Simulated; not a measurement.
# Mg$_{8}$AuO$_{8}$ (cell with a defect): what the fields show

Input

```
accuracy: low
crystal:
  lattice:
    - [0.0, 4.203, 4.203]
    - [4.203, 0.0, 4.203]
    - [4.203, 4.203, 0.0]
  atoms:
    - { symbol: Mg, position: [0.0, 0.0, 0.0] }
    - { symbol: O, position: [0.25, 0.25, 0.25] }
    - { symbol: Mg, position: [0.0, 0.0, 0.5] }
    - { symbol: O, position: [0.25, 0.25, 0.75] }
    - { symbol: Mg, position: [0.0, 0.5, 0.0] }
    - { symbol: O, position: [0.25, 0.75, 0.25] }
    - { symbol: Mg, position: [0.0, 0.5, 0.5] }
    - { symbol: O, position: [0.25, 0.75, 0.75] }
    - { symbol: Mg, position: [0.5, 0.0, 0.0] }
    - { symbol: O, position: [0.75, 0.25, 0.25] }
    - { symbol: Mg, position: [0.5, 0.0, 0.5] }
    - { symbol: O, position: [0.75, 0.25, 0.75] }
    - { symbol: Mg, position: [0.5, 0.5, 0.0] }
    - { symbol: O, position: [0.75, 0.75, 0.25] }
    - { symbol: Mg, position: [0.5, 0.5, 0.5] }
    - { symbol: O, position: [0.75, 0.75, 0.75] }
    - { symbol: Au, position: [0.8762816, 0.3702499, 0.3761122], spin: 1.0 }
magnetization:
  spin_polarized: true
basis:
  ecutwfc: 420.0
kpoints:
  mp_grid: { grid: [2, 2, 2] }
hamiltonian:
  xc: lda
  pseudopotentials: { kind: paw, paw: { folder: soft_1 } }
scf:
  occupations: { method: fermi_dirac, width: 0.05 }
  lower_state_search: "off"
relax:
  f_tol: 0.08
  max_steps: 25
  adjacent_minimum: "off"
output:
  write_density: true
  write_potential: true
  elf: true
  volumetric_format: npy
```

Launched as:

```sh
dft run input.yaml --threads 2 --pin off --max-ram 5120MiB --backend cpu --events-out ev --progress --plain --runs-dir out
```

The fields are those of the run's last geometry, not of the input's.

PAW files of the earlier set (soft_1); the program warned that a starting moment wasn't kept; spin-polarised, but the moments vanished.

Method: DFT LDA, scalar-relativistic, plane waves, PAW.

The density is the valence pseudo-density of a PAW calculation; it isn't the true density close to the nuclei.

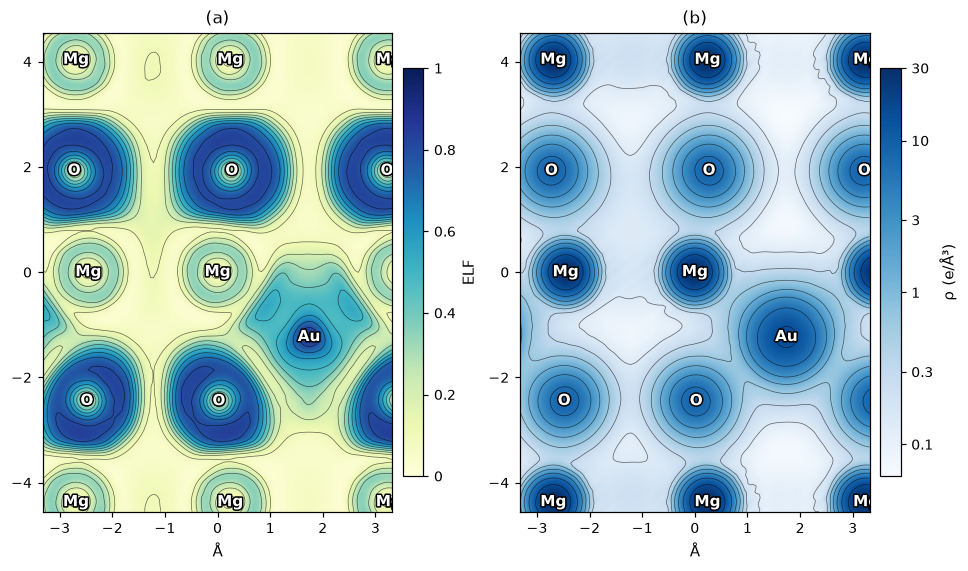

Figure 1. (a) ELF; (b) valence charge density (pseudo) on the (101̄) plane of the calculation cell.

What does the map show?

Answer.
- Atoms in the plane: Mg, O and Au.
- Mg–O (1.93 Å): ρ is about 0.49 e/Å³ halfway; the ELF peaks at about 0.85 in the valence shell of O, 0.7 Å from its nucleus, and is about 0.35 at the midpoint.
- Au–O (2.10 Å): ρ is about 0.75 e/Å³ halfway; the ELF peaks at about 0.80 in the valence shell of O, 0.6 Å from its nucleus, and drops to about 0.15 between the two atoms.
- Mg–O (2.11 Å): the density is about 0.32 e/Å³ at the midpoint; the ELF peaks at about 0.85 in the valence shell of O, 0.6 Å from its nucleus, and is about 0.35 at the midpoint.
- Between the atoms the lowest density in this plane is 0.06 e/Å³.
- The features right at Au lie inside the PAW spheres, where the map follows smoothed inner orbitals and isn't to be read closely.

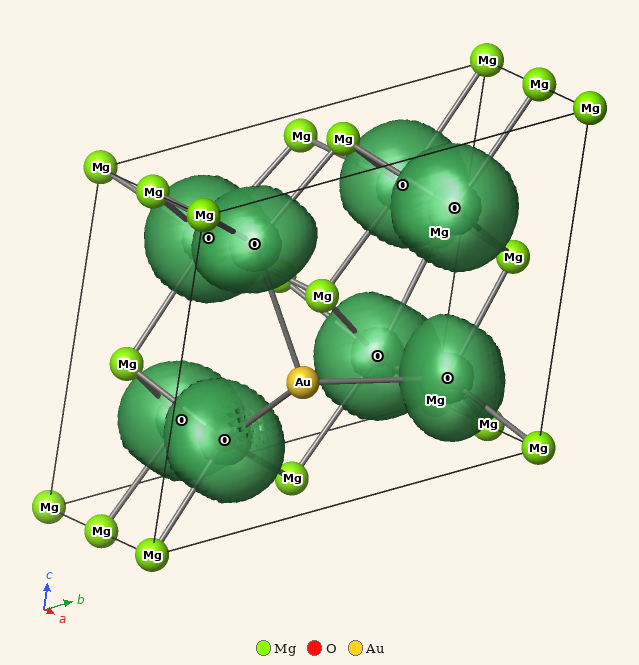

Figure 2. Isosurface of the ELF at 0.7 (green), seen slightly off an axis. Only the valence region is drawn (cores and ρ < 0.01 e/Å³ removed). Sticks mark near contacts.

Where are the electrons localised?

Answer. At this value the surface marks out eight regions wrapped around O (the valence shell of each), counted in one cell of 17 atoms. Regions shared between cells count once.

Does the calculation make it a metal, or give it a gap?

Answer. It has no gap at the Fermi level in this calculation.

Timing: a run of the LDA relaxation behind this (17 atoms in its input) needed 39 s of wall time on 2 threads of Arm Neoverse V1, with a peak memory of 0.52 GiB. The host was shared, and the program was a development build.
